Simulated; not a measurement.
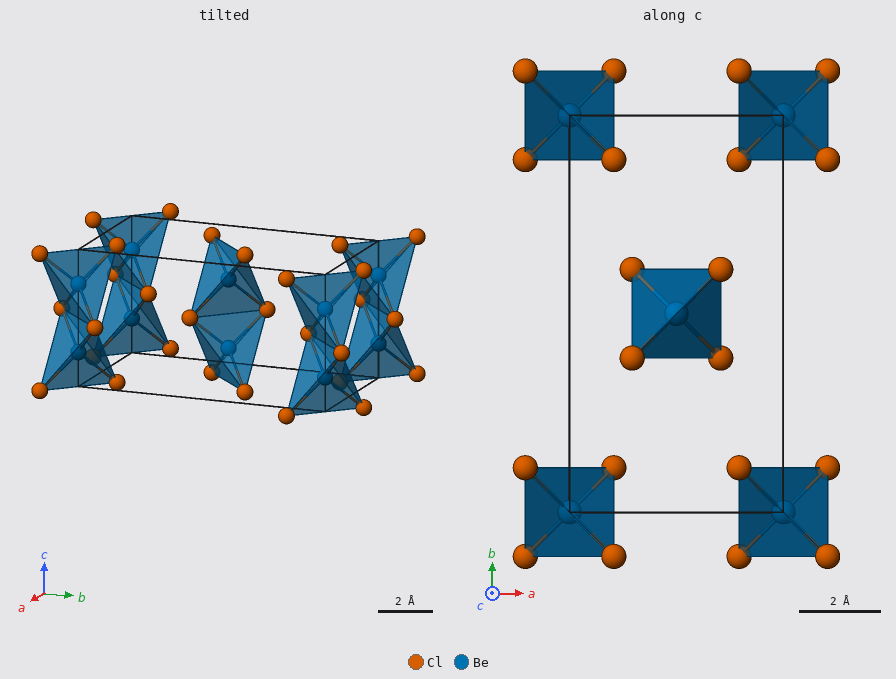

Polyhedral drawing of the structure, looking slightly off an axis and along the c axis. The edges of the conventional unit cell are marked. Some neighbours outside the box are added. Cell: a = 5.32 Å, b = 9.87 Å, c = 5.26 Å, α = 90.00°, β = 90.00°, γ = 90.00°.

The geometry is that of a structure as deposited in the Crystallography Open Database, scaled to 102.1 % of the listed volume, without relaxation. It went into a calculation with the program.

Q: State composition, symmetry and coordination.

A: It has the composition BeCl2. It is body-centred orthorhombic, space group Ibam (No. 72). One cell contains 4 Be, 8 Cl, 12 atoms in all. The polyhedra are BeCl4 tetrahedra; they share edges. Cl is coordinated by two Be in a bent arrangement at about 2.0 Å. Each Be atom has four Cl in a distorted tetrahedral arrangement at about 2.0 Å around it. The bonds build BeCl2 chains along [001].

Run with an electronic-structure code, DFT, PAW plane waves, PBEsol and these settings: a basis cut at 420 eV, k-points about 0.23 Å⁻¹ apart, Gaussian smearing of 0.27 eV, no spin polarisation.

Q: Metal or not?

A: An insulator at this level, with a gap of 6.32 eV on the k-mesh.

Q: What are the atomic charges by Bader's partition?

A: Be +1.68 e; Cl -0.84 e.

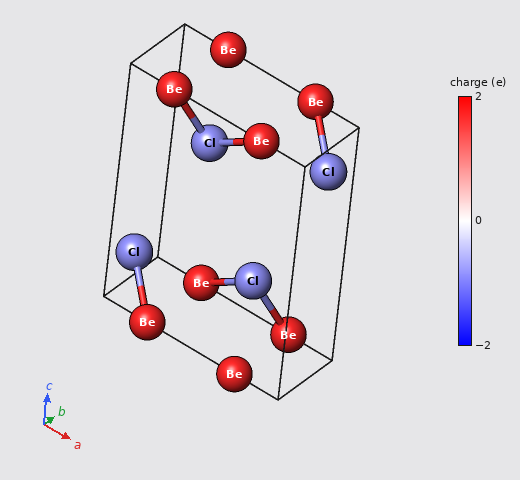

The atoms coloured by those charges. The run's cell of 6 atoms is drawn, so axes and origin can differ from the first picture.

Q: Does the calculation find this structure at rest?

A: No. The largest force is 0.26 eV/Å, on Cl. The pressure is -0.9 GPa, so the cell would contract. The stress isn't hydrostatic: its largest component is 1.4 GPa in size.

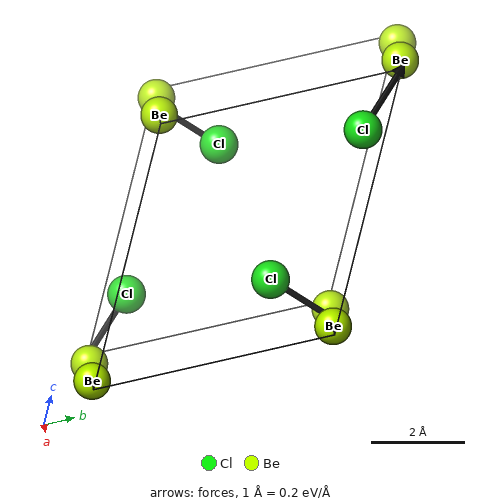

The forces as arrows. The run's cell of 6 atoms is drawn, so axes and origin can differ from the first picture.

Timing: the run behind this (6 atoms in its input) took 50 s of wall time on one thread of Arm Neoverse V2. Command: `dft run input.yaml --threads 1 --pin off --max-ram 2560MiB --backend cpu --events-out ev --progress --plain --runs-dir out`. The host was shared, so the time is rough. The program was a development build.
